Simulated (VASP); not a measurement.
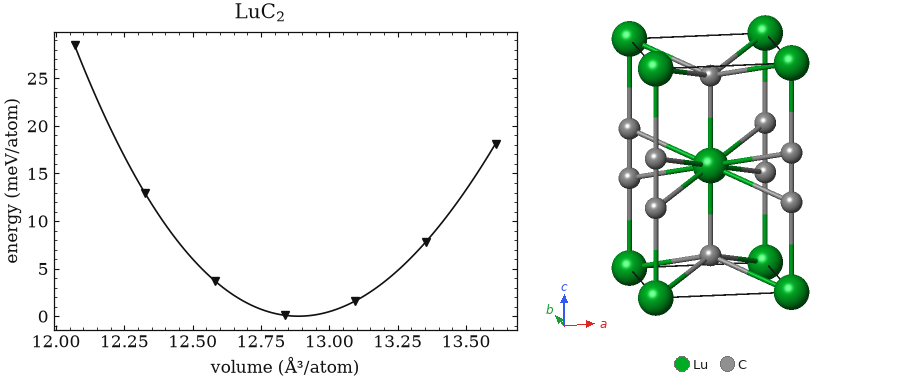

The plot gives the computed energy against volume for LuC₂, space group I4/mmm (No. 139). The conventional cell is drawn beside the plot.

Starting cell:
```
CELL_PARAMETERS angstrom
-1.78296 1.78296 3.02895
1.78296 -1.78296 3.02895
1.78296 1.78296 -3.02895
ATOMIC_POSITIONS crystal
Lu 0.00000 0.00000 0.00000
C 0.39206 0.39206 0.00000
C 0.60794 0.60794 0.00000
```

Method: plane-wave DFT, no spin polarisation; energies at scaled volumes of the given cell, shape and fractions fixed, counted from the fit's minimum, third-order Birch-Murnaghan fit (VASP 6.6.1). Level: PBE.

k mesh 10×10×10; occupations Fermi–Dirac; smearing width 0.05 eV; potentials VASP PAW PBE potentials, recommended; wave cutoff 520 eV.

This calculation gives: equilibrium volume 12.89 Å³/atom and bulk modulus 158 GPa.

Now Lu is replaced by Y on all its sites, which gives YC₂ in the same structure. How do these quantities change?

The equilibrium volume rises from 12.89 to 13.99 Å³/atom (+8.5 %) and the bulk modulus falls from 158 to 146 GPa (−7.6 %).

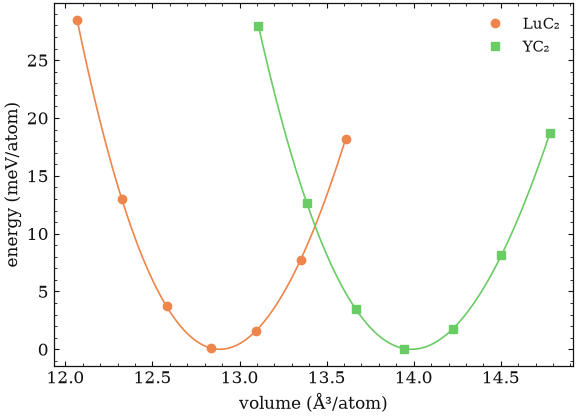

The two results together.

For both, limits of the calculation: the atomic fractions, and in a volume scan the shape, are frozen while scaling, which makes layered, chain and framework solids too stiff.

V0 and the bulk modulus come from third-order Birch–Murnaghan fits.

Wall time of the runs with 3 atoms in the input: PBE single point (2 runs), 80 s to 1.9 min each; PBE equation of state (14 runs), 58 s to 15 min each. They ran on one MPI rank of Intel Xeon Platinum 8488C (Sapphire Rapids). Launch command: `mpirun -np 1 vasp_std > vasp.out`. This isn't a like-for-like benchmark. The hosts were shared with other jobs, which can slow a run.
